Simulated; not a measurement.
Single-point calculation of Ta$_{5}$Ru$_{6}$ (part 2 of 2)

Continued. System: Ta$_{5}$Ru$_{6}$ (slab, 11 atoms in the cell). Method: DFT r2SCAN, scalar-relativistic, plane waves, PAW, no spin polarisation; cutoff 500 eV, 9×9×1 k-mesh, Gaussian smearing of 0.1 eV. The structure derives from an entry of the Crystallography Open Database. It belongs to a series of runs on one base structure; here: (1 1 1) slab cut from the bulk.

## Log, continued
```
  k-point 0: bands = ["-69.1413", "-69.1270", "-68.7000", "-68.6999", "-67.9230", "-67.9230", "-64.2341", "-64.2329", "-64.1921", "-64.1916", "-64.1410", "-38.4178", "-38.4178", "-38.4139", "-38.3723", "-38.3723", "-38.3626", "-38.0036", "-38.0036", "-38.0032", "-38.0032", "-37.8652", "-37.8590", "-37.2538", "-37.2538", "-37.1460", "-37.1460", "-37.1460", "-37.1460", "-30.1799", "-30.1799", "-30.1413", "-30.1149", "-30.1149", "-30.1017", "-30.0189", "-29.9803", "-29.9768", "-29.9768", "-29.9165", "-29.9165", "-29.8928", "-29.8928", "-29.8765", "-2.4932", "-1.0590", "0.4248", "0.4248", "0.6081", "1.4683", "1.4683", "1.7051", "2.1861", "2.1861", "2.2902", "2.3932", "2.3932", "2.4514", "2.6770", "2.6770", "2.9607", "2.9607", "3.2549", "3.2549", "3.2741", "3.2848", "3.5350", "3.5350", "3.7445", "3.7445", "3.8331", "4.3776", "4.3776", "4.4029", "4.4029", "4.5041", "5.1679", "6.2205", "6.2205", "6.2746", "6.3581", "6.3581", "6.3897", "6.8353", "6.8353", "7.3669", "7.3669", "7.6982", "7.6982", "7.8818", "7.8818", "8.3199", "8.6267", "8.6267", "9.2584", "9.2584", "9.3809"]
  k-point 1: bands = ["-69.1408", "-69.1273", "-68.6999", "-68.6999", "-67.9230", "-67.9230", "-64.2339", "-64.2327", "-64.1924", "-64.1920", "-64.1414", "-38.4206", "-38.4206", "-38.4161", "-38.3708", "-38.3686", "-38.3622", "-38.0039", "-38.0035", "-38.0029", "-38.0026", "-37.8656", "-37.8593", "-37.2540", "-37.2540", "-37.1462", "-37.1462", "-37.1456", "-37.1456", "-30.1780", "-30.1773", "-30.1382", "-30.1283", "-30.1137", "-30.0952", "-30.0229", "-29.9993", "-29.9766", "-29.9417", "-29.9287", "-29.9164", "-29.9019", "-29.8928", "-29.8665", "-2.3082", "-0.9206", "0.5315", "0.5319", "0.5943", "1.4278", "1.5290", "1.5620", "1.9229", "2.0695", "2.1343", "2.2335", "2.4011", "2.4126", "2.7090", "2.8991", "2.9337", "3.0962", "3.1841", "3.3347", "3.3816", "3.5295", "3.5564", "3.5946", "3.7840", "3.8194", "3.9853", "4.4117", "4.4327", "4.4740", "4.4820", "4.5750", "5.1585", "6.0201", "6.1251", "6.1981", "6.3809", "6.6283", "6.7161", "6.7674", "6.8319", "7.1069", "7.2440", "7.5588", "7.6370", "7.8033", "7.8420", "8.2681", "8.2879", "8.3609", "8.8854", "9.0852", "9.2652"]
  k-point 2: bands = ["-69.1395", "-69.1282", "-68.6997", "-68.6996", "-67.9229", "-67.9229", "-64.2331", "-64.2324", "-64.1934", "-64.1931", "-64.1425", "-38.4272", "-38.4256", "-38.4209", "-38.3677", "-38.3632", "-38.3598", "-38.0047", "-38.0043", "-38.0013", "-38.0011", "-37.8664", "-37.8602", "-37.2544", "-37.2544", "-37.1465", "-37.1465", "-37.1447", "-37.1447", "-30.1802", "-30.1705", "-30.1541", "-30.1223", "-30.1106", "-30.0961", "-30.0391", "-29.9760", "-29.9721", "-29.9599", "-29.9246", "-29.9163", "-29.8963", "-29.8930", "-29.8590", "-1.7803", "-0.5367", "0.5600", "0.8097", "0.8414", "1.1405", "1.3311", "1.5453", "1.8124", "1.8292", "2.0617", "2.1508", "2.3741", "2.4227", "2.7474", "2.7552", "2.9531", "2.9884", "3.4057", "3.4547", "3.5640", "3.6053", "3.7071", "3.7938", "3.9081", "3.9937", "4.0749", "4.5460", "4.5641", "4.7089", "4.7356", "4.8627", "5.0776", "5.9255", "6.0511", "6.1271", "6.3589", "6.5504", "6.5727", "6.9328", "6.9648", "7.1477", "7.1647", "7.2100", "7.3376", "7.6032", "7.6393", "7.9545", "7.9867", "8.0867", "8.6250", "8.6394", "8.7251"]
  k-point 11: bands = ["-69.1333", "-69.1333", "-68.6992", "-68.6991", "-67.9225", "-67.9225", "-64.2310", "-64.2310", "-64.1961", "-64.1961", "-64.1452", "-38.4340", "-38.4340", "-38.4294", "-38.3638", "-38.3572", "-38.3572", "-38.0036", "-38.0036", "-38.0013", "-38.0013", "-37.8675", "-37.8624", "-37.2548", "-37.2548", "-37.1491", "-37.1490", "-37.1420", "-37.1420", "-30.1988", "-30.1988", "-30.1811", "-30.1304", "-30.0924", "-30.0924", "-30.0126", "-30.0126", "-29.9455", "-29.9364", "-29.9364", "-29.9029", "-29.8751", "-29.8751", "-29.8601", "0.2947", "0.2947", "0.3122", "0.9887", "0.9887", "1.0695", "1.4346", "1.4346", "1.6314", "2.2564", "2.2564", "2.7079", "2.7079", "2.7171", "2.7966", "2.9199", "2.9199", "3.2550", "3.2715", "3.4249", "3.4249", "3.6837", "3.6837", "3.7076", "3.7659", "3.7659", "3.8228", "4.5718", "4.6604", "4.7864", "4.7864", "4.9372", "4.9372", "5.7952", "5.7952", "6.2517", "6.3184", "6.3184", "6.4394", "6.7664", "6.7899", "6.7899", "7.0266", "7.0892", "7.0892", "7.2900", "7.3369", "7.7030", "7.7030", "7.7748", "7.7748", "9.0709", "9.1178"]
```

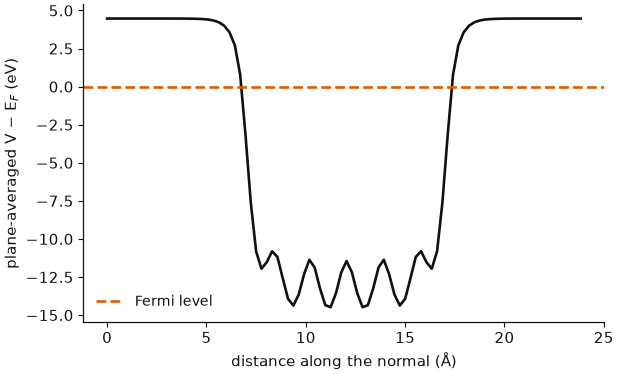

Figure 1. Plane average of the electrostatic potential energy of an electron across the cell, from the Fermi level. The vacuum level lies 4.47 eV above the Fermi level.

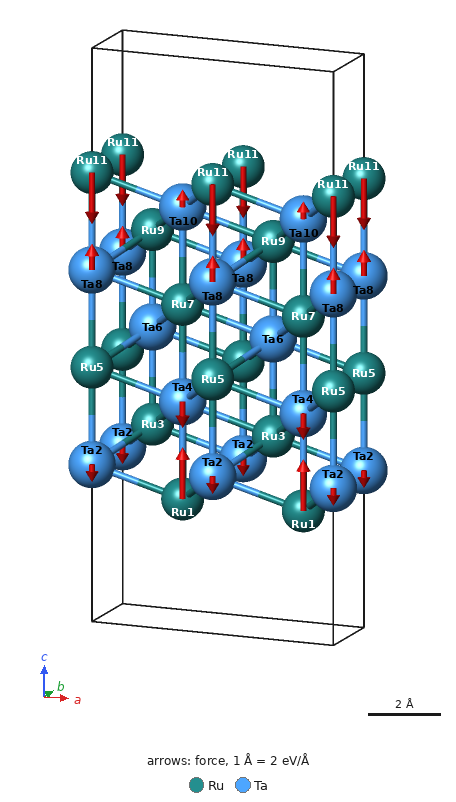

Figure 2. Forces on the atoms as red arrows (ball-and-stick view of the 2 × 1 repeat of the cell, with the vacuum cut short, seen slightly off an axis; atoms are numbered from 1 in the order of the input); the smallest are left out. The largest act on Ru1, Ru11 (2.91 eV/Å); Ta4, Ta8 (1.49 eV/Å); Ta2, Ta10 (0.99 eV/Å). The geometry is not a stationary point of this energy.

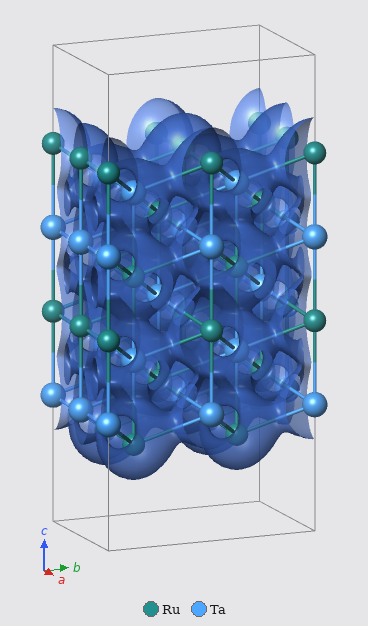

Figure 3. Isosurface of the valence charge density (pseudo) at 0.3 e/Å³ (blue), seen slightly off an axis. Sticks mark near contacts. At this value the density is joined into sheets; it holds about 90 % of the electrons treated as valence (semicore included). On the grid the lowest density along these lines, outside the cores, is 0.36 e/Å³ (Ta–Ru, 2.73 Å). The fields are those of the smooth PAW valence density.

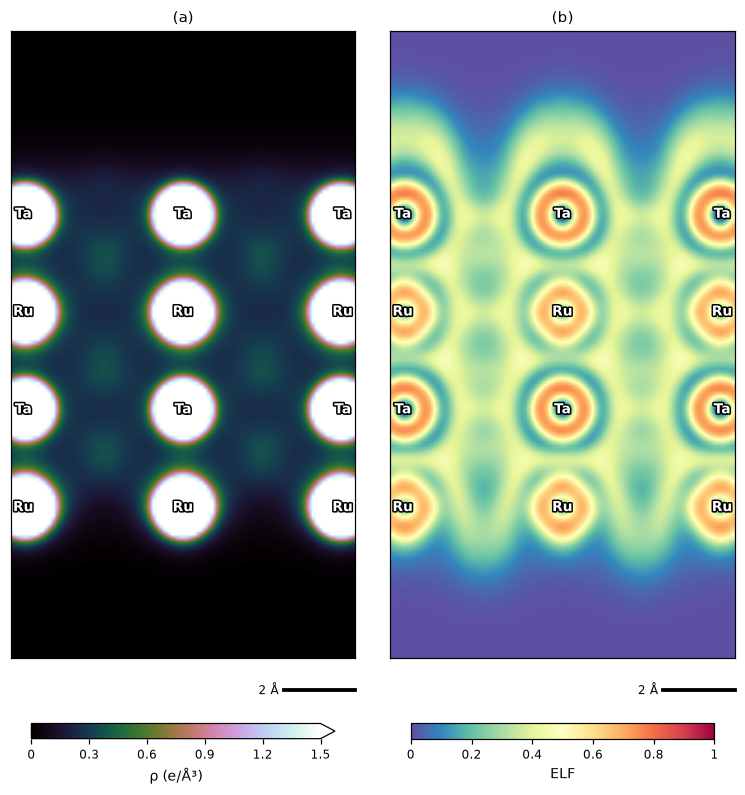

Figure 4. (a) valence pseudo-density; (b) ELF on the (11̄0) plane of the calculation cell, a cut from vacuum to vacuum. Atoms in the plane: Ru and Ta. Ta–Ru (2.73 Å): the density is about 0.37 e/Å³ at the midpoint; the ELF is about 0.30 at the midpoint; no shared electron pair. The density dies away to nearly zero in the vacuum. The strong features right at Ru and Ta lie inside the PAW spheres (semicore, d or f shells) and say nothing about bonding.

This output came from the following input.

## Input
```yaml
crystal:
  lattice:
    - [4.4616500926, 0.0, 0.0]
    - [-2.2308250463, 3.863902323, 0.0]
    - [0.0, 0.0, 24.1073051147]
  atoms:
    - { symbol: Ru, position: [0.6666666667, 0.3333333333, 0.3111090171] }
    - { symbol: Ta, position: [0.0, 0.0, 0.3488872137] }
    - { symbol: Ru, position: [0.3333333333, 0.6666666667, 0.3866654103] }
    - { symbol: Ta, position: [0.6666666667, 0.3333333333, 0.4244436069] }
    - { symbol: Ru, position: [0.0, 0.0, 0.4622218034] }
    - { symbol: Ta, position: [0.3333333333, 0.6666666667, 0.5] }
    - { symbol: Ru, position: [0.6666666667, 0.3333333333, 0.5377781966] }
    - { symbol: Ta, position: [0.0, 0.0, 0.5755563931] }
    - { symbol: Ru, position: [0.3333333333, 0.6666666667, 0.6133345897] }
    - { symbol: Ta, position: [0.6666666667, 0.3333333333, 0.6511127863] }
    - { symbol: Ru, position: [0.0, 0.0, 0.6888909829] }
basis:
  ecutwfc: 500
kpoints:
  mp_grid: { grid: [9, 9, 1] }
hamiltonian:
  xc: r2scan
scf:
  occupations: { method: gaussian, width: 0.1 }
output:
  forces: true
  stress: true
  eigenvalues: true
  write_density: true
  write_potential: true
  elf: true
  volumetric_format: npy
efield:
  axis: 3
  dipole_correction: true
  ramp_width: 0.04
```

Command:
```bash
dft run input.yaml --threads 2 --pin off --max-ram 5120MiB --backend cpu --events-out ev --progress --plain --runs-dir out
```

## Key numbers

```csv
quantity,value
outcome,converged
electrons treated,161
free energy,−85063.0822 eV
"work function, top face",4.47 eV
"work function, bottom face",4.47 eV
Fermi energy,6.352 eV
gap on the k-point mesh,none (metallic)
work function (upper face),4.47 eV
largest force (length of the vector),2.908 eV/Å
hardware,"2 threads of Intel Xeon (Sapphire Rapids), 16 GiB of memory available, shared host"
wall time,43 s (CPU time 84 s)
peak memory,1.8 GiB
```

Warnings of the run: the exchange-correlation potential is rough where the density is thin. Spin–orbit coupling is left out, which matters for Ta.
